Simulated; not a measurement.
## Mo$_{3}$Se$_{4}$: an electron-density study

Space group R-3; the calculation finds a residual pressure of about 2 GPa at this fixed cell.

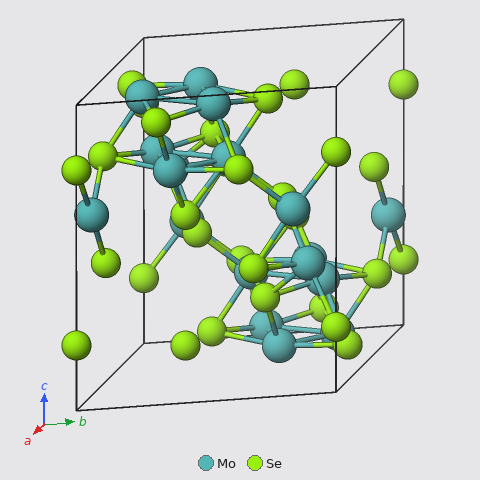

The conventional cell.

The calculation's input:

```
crystal:
  lattice:
    - [4.7725, 2.7554041597, 3.7366666667]
    - [-4.7725, 2.7554041597, 3.7366666667]
    - [0.0, -5.5108083194, 3.7366666667]
  atoms:
    - { symbol: Mo, position: [0.223, 0.4129, 0.5461] }
    - { symbol: Mo, position: [0.5461, 0.223, 0.4129] }
    - { symbol: Mo, position: [0.4129, 0.5461, 0.223] }
    - { symbol: Mo, position: [0.777, 0.5871, 0.4539] }
    - { symbol: Mo, position: [0.4539, 0.777, 0.5871] }
    - { symbol: Mo, position: [0.5871, 0.4539, 0.777] }
    - { symbol: Se, position: [0.3792, 0.1274, 0.7447] }
    - { symbol: Se, position: [0.7447, 0.3792, 0.1274] }
    - { symbol: Se, position: [0.1274, 0.7447, 0.3792] }
    - { symbol: Se, position: [0.6208, 0.8726, 0.2553] }
    - { symbol: Se, position: [0.2553, 0.6208, 0.8726] }
    - { symbol: Se, position: [0.8726, 0.2553, 0.6208] }
    - { symbol: Se, position: [0.2137, 0.2137, 0.2137] }
    - { symbol: Se, position: [0.7863, 0.7863, 0.7863] }
basis:
  ecutwfc: 500
  fft_grid_basis: typed
kpoints:
  mp_grid: { grid: [6, 6, 6] }
hamiltonian:
  xc: pbe
  pseudopotentials: { kind: paw }
scf:
  occupations: { method: gaussian, width: 0.05 }
output:
  forces: true
  stress: true
  eigenvalues: true
  bader: true
  write_density: true
  volumetric_format: npy
  elf: true
```

Command:

```sh
dft run input.yaml --threads 4 --pin off --max-ram 8192MiB --backend cpu --events-out ev --progress --plain --runs-dir out
```

The picture shows the conventional cell (a = 9.54 Å, b = 9.54 Å, c = 11.21 Å, α = 90.00°, β = 90.00°, γ = 120.00°).

These are results of DFT PBE, scalar-relativistic, plane waves, PAW, not measurements.

Core electrons are frozen (PAW), so the maps are meaningful between the atoms, not at the nuclei.

Part 1: Bonding charge

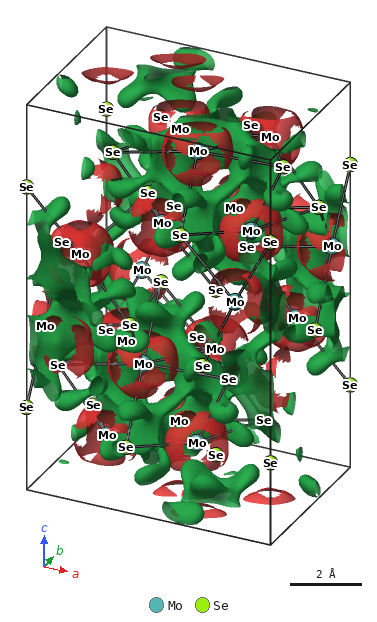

*Deformation density (self-consistent density less superposed neutral spherical atoms): green surfaces at +0.06 and red ones at −0.06 e/Å³, in the conventional cell seen slightly off an axis (the regions close to the nuclei are left out). Cores are masked to 1.0 Å (Mo) and 0.8 Å (Se).*

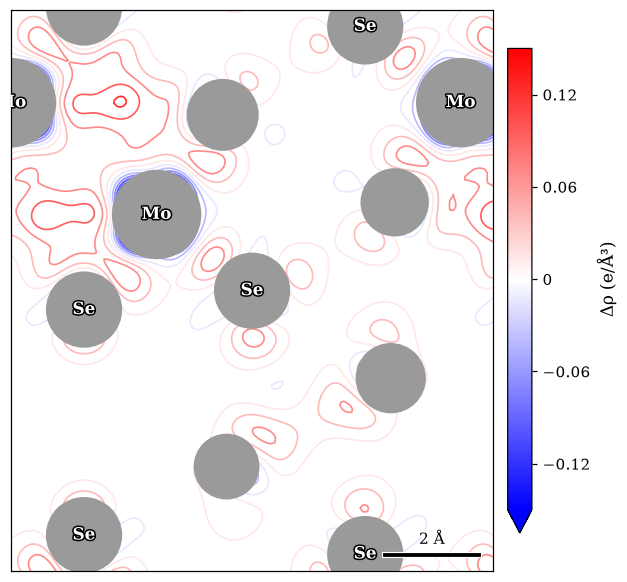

Also shown: a map on the (100) plane of the conventional cell, with grey discs over the atomic cores.

Read the map: where is density gained and where lost?

Answer. Mo–Se (2.55 Å): Δρ is +0.05 e/Å³ at the midpoint.
Mo–Mo (2.68 Å): Δρ is +0.13 e/Å³ at the midpoint, where it peaks: a build-up of bond charge (this contact isn't in the plane drawn).
Over the whole cell, outside the masked cores, the largest gain, 0.13 e/Å³, lies 1.3 Å from a molybdenum nucleus, and the largest loss lies at the edge of the masked core of Mo.
In all about 0.26 e an atom is rearranged against the free atoms.
Bader charges: Mo +0.78 and Se −0.61 to −0.53 e.

Part 2: States by energy

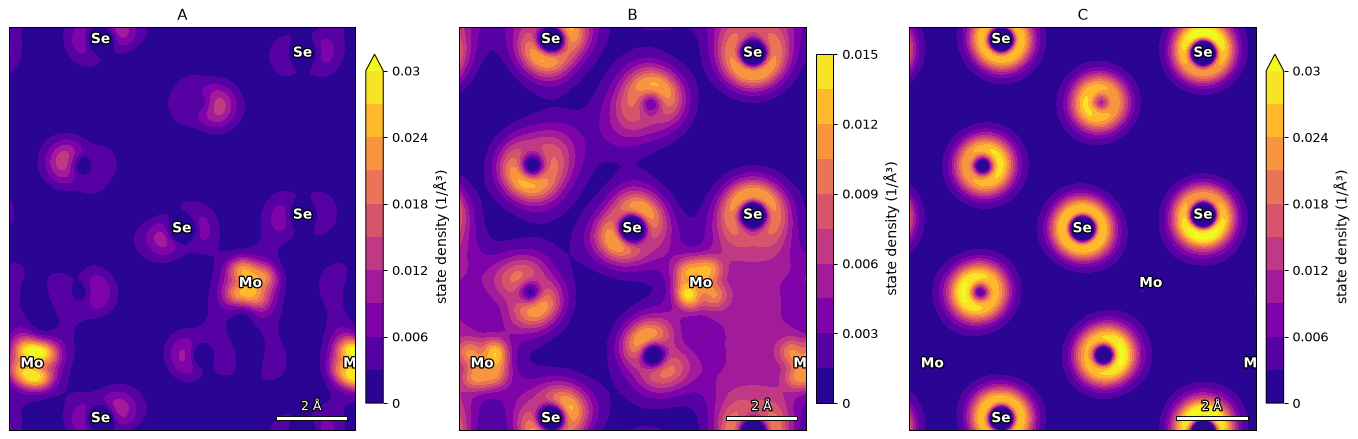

Mo$_{3}$Se$_{4}$: densities of the states in three energy windows, on the (100) plane of the conventional cell.

The windows, about the Fermi level, are −14.2 to −12.2 eV, −3.8 to −1.9 eV and 0.0 to +1.2 eV. Which panel shows which?

Answer. Panel A: 0.0 to +1.2 eV, the empty states just over the Fermi level, mainly Mo 4d (65 %) and Se 4p (30 %).
Panel B: −3.8 to −1.9 eV, the middle third of the occupied valence band, mainly Se 4p (60 %) and Mo 4d (35 %).
Panel C: −14.2 to −12.2 eV, a separate group of bands (semicore or deep states), mainly Se 4s (80 %) and Mo 4d (10 %).
The characters are Löwdin shares on a minimal set of atomic orbitals.

Part 3: Another level of theory

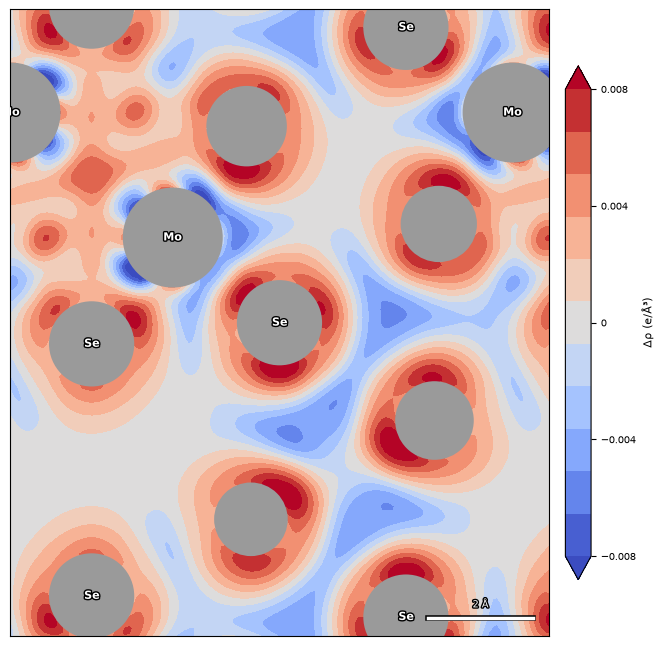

Mo$_{3}$Se$_{4}$: difference of two self-consistent densities at the same geometry, ρ(r2SCAN) − ρ(PBE), on the (100) plane of the conventional cell. Grey discs cover the cores, where the PAW densities can't be compared. Cores are masked to 1.0 Å (Mo) and 0.8 Å (Se).

Both runs: unnamed code, scalar-relativistic, plane waves and PAW, same cutoff, k-points and PAW files (made with PBE).

What differs between the two levels of theory?

Answer. Against PBE, and outside the masked cores, the largest gain lies at the edge of the masked core of Mo, and the largest loss lies at the edge of the masked core of Mo.
- Bader charges are Mo +0.78 and Se −0.61 to −0.53 e with PBE and Mo +0.86 and Se −0.67 to −0.58 e with r2SCAN.
- At this volume the pressure is 2 GPa with PBE and 1 GPa with r2SCAN.

Part 4: Change of volume

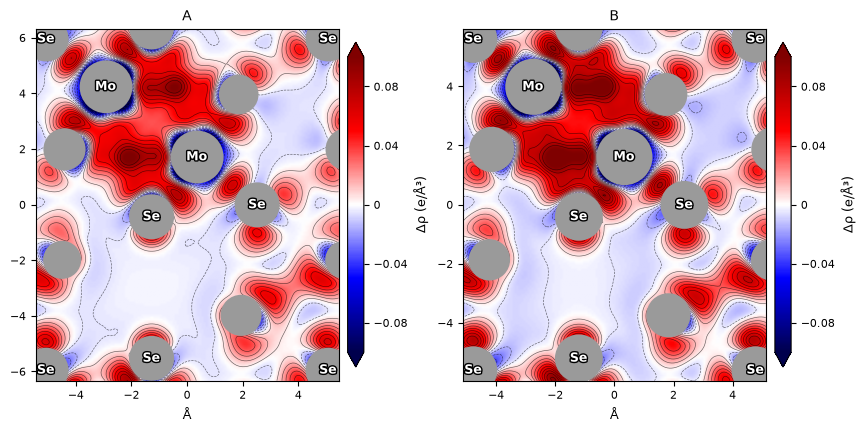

Mo$_{3}$Se$_{4}$: deformation density on the (100) plane of the conventional cell at two volumes, with the same fractional coordinates and one colour scale. Grey discs cover the cores.

How do the two volumes compare, and how does the bonding charge respond?

Answer. A is the larger cell: A has 120 % of the volume of B.
- From B to A, Mo–Se goes from 2.55 to 2.71 Å, and Δρ at its midpoint from +0.048 to +0.045 e/Å³.
- The pressure is 2 GPa in B and −14 GPa in A.
- Bader charges in B: Mo +0.78 and Se −0.61 to −0.53 e; in A: Mo +0.80 and Se −0.62 to −0.53 e.
- The rearranged charge is 0.26 e an atom in B and 0.26 e in A.
- The scaled cell isn't relaxed: forces reach 2.2 eV/Å.

Part 5: Moving an atom

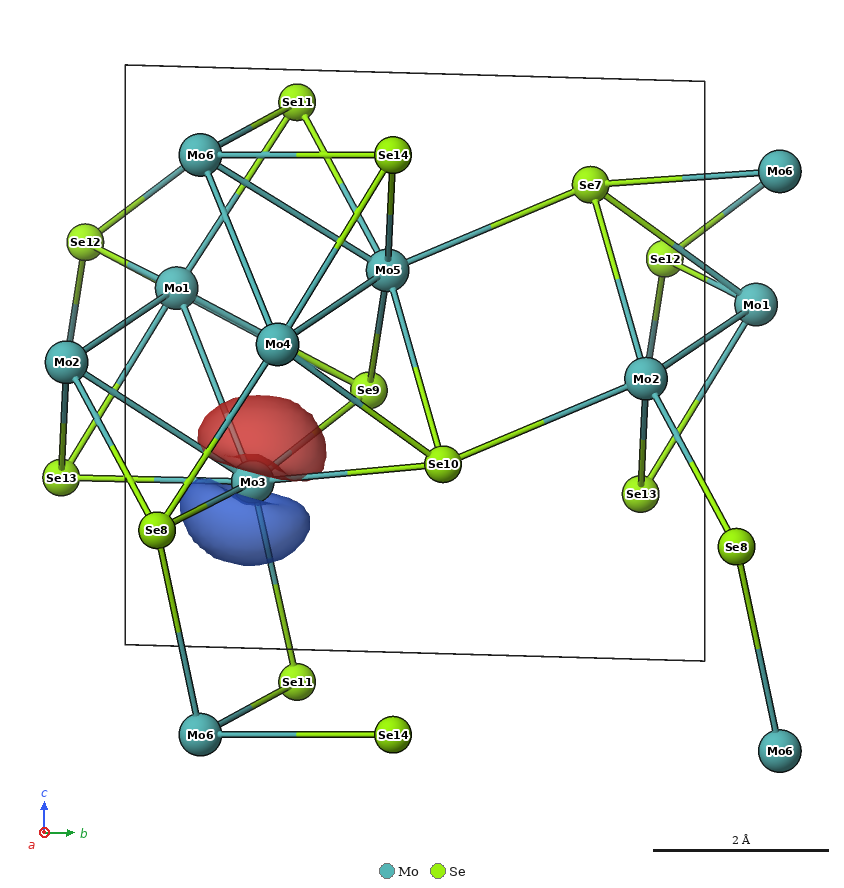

Mo$_{3}$Se$_{4}$: one atom of the 14-atom cell (and its periodic copies) was moved a little. Density after less density before, blue at +0.15 and red at −0.15 e/Å³, seen along the a axis; cell a = 6.66 Å, b = 6.66 Å, c = 6.66 Å, α = 91.58°, β = 91.58°, γ = 91.58°. The lobes lie largely inside the PAW sphere, where the density is a smoothed one.

Find the displaced atom and its direction.

Answer. Mo3 moved towards the blue lobe, downwards in the picture. In the run the shift was 0.05 Å roughly along [0 0 −1] in the axes of the cell drawn.

How much does the computed force on the atom change?

Answer. The force on it changes by 0.55 eV/Å along the move, against it: a stiffness of about 11 eV/Å² for this sublattice shift.

Part 6: Putting it together

Charge passes from Mo (Pauling electronegativity 2.16) to Se (2.55), the direction that the scale predicts; the Bader charges fall short of whole formal charges, as they usually do. The two pressures give a mean stiffness −ΔP/Δln V of about 90 GPa over this range, with the atoms held at their fractional positions.

Run times: 47 s (base cell), 20 s (state densities), 51 s (r2SCAN), 45 s (scaled cell) and 97 s (moved atom), on 4 threads of Intel(R) Xeon(R) 6975P-C (Granite Rapids), with other jobs on the host.
